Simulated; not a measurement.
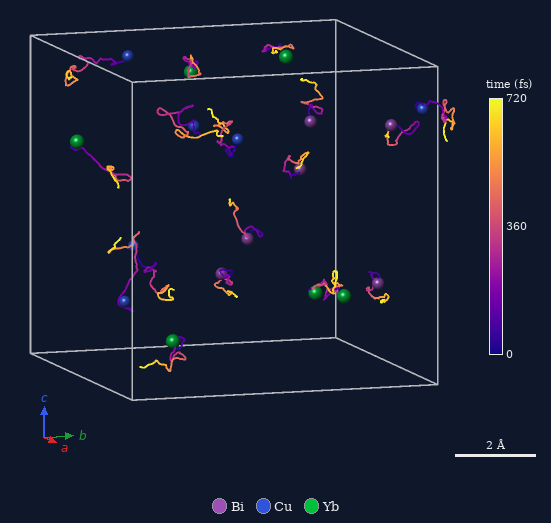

Molecular dynamics of an amorphous cell of composition YbCuBi (18 atoms in the cell), 720 fs long. Lines trace each atom's path, coloured by time; spheres stand at the starting positions. Seen slightly off an axis in the simulation cell.

These are results of DFT PBE, scalar-relativistic, plane waves, PAW, not measurements. Set-up: plane-wave cutoff 420 eV; k-point mesh 1 × 1 × 1; Gaussian smearing 0.1 eV; Langevin thermostat (NVT); set temperature 2760 K; time step 3 fs; friction 0.04 per fs.

How do the atoms move?

Root-mean-square distances from the starting positions over the second half, with the common drift of all atoms taken out: Cu 1.24 Å, Yb 0.77 Å, Bi 0.69 Å. Against the typical shortest distance between atoms in the first frame, about 2.7 Å these are large excursions, but over 720 fs one can't yet tell strong vibration from the start of diffusion. The mean temperature in the second half is 2672 K (standard deviation 346 K). The potential energy in the second half lies on average 144 meV per atom above the first frame. The mean pressure there is 3.1 GPa.

Limits of the set-up: the k-point mesh is coarse for a cell with partly filled bands; the periodic images lie only 8.1 Å apart, so the values are limited by the cell's size; 4f states are treated without a Hubbard U.

The run took 14 min on 8 threads of Arm Neoverse V1, on a shared host, peak memory 0.83 GiB.
